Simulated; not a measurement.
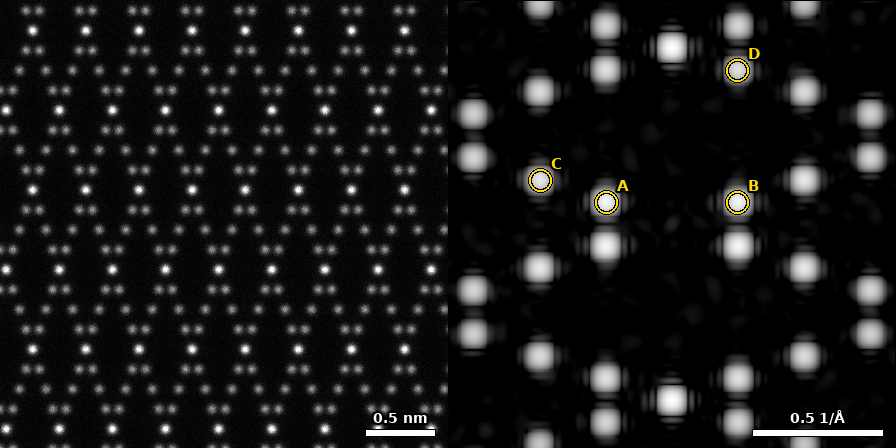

HAADF-like image of K (Pm-3n, No. 223) along [221]. Simulation: incoherent imaging, intensity Z^1.7 per atom, probe width 0.52 Å, thin sample. The probe carries 15 % of its weight in a tail 2.5 times as wide. Shot noise was added. Structure: the geometry relaxed with DFT PBEsol, scalar-relativistic, plane waves, PAW.

The right panel is the modulus of the image's Fourier transform on a logarithmic scale.

a = 8.291 Å, b = 8.291 Å, c = 8.291 Å, α = 90.00°, β = 90.00°, γ = 90.00°

Q: Index the marked spots and give their plane spacings (the zone axis points at the viewer; indices equivalent by symmetry, or all signs reversed, are as good).

A: (-1 0 2), d = 3.71 Å; B: (0 1 -2), d = 3.71 Å; C: (-2 0 4), d = 1.85 Å; D: (-3 4 -2), d = 1.54 Å. A and B enclose 143°, and every spot obeys the zone law hu + kv + lw = 0 for [221].

Time and hardware: the PBEsol cell relaxation behind this (8 atoms in its input) took 2.4 min of wall time on one thread (processor not recorded). The program was a development build.
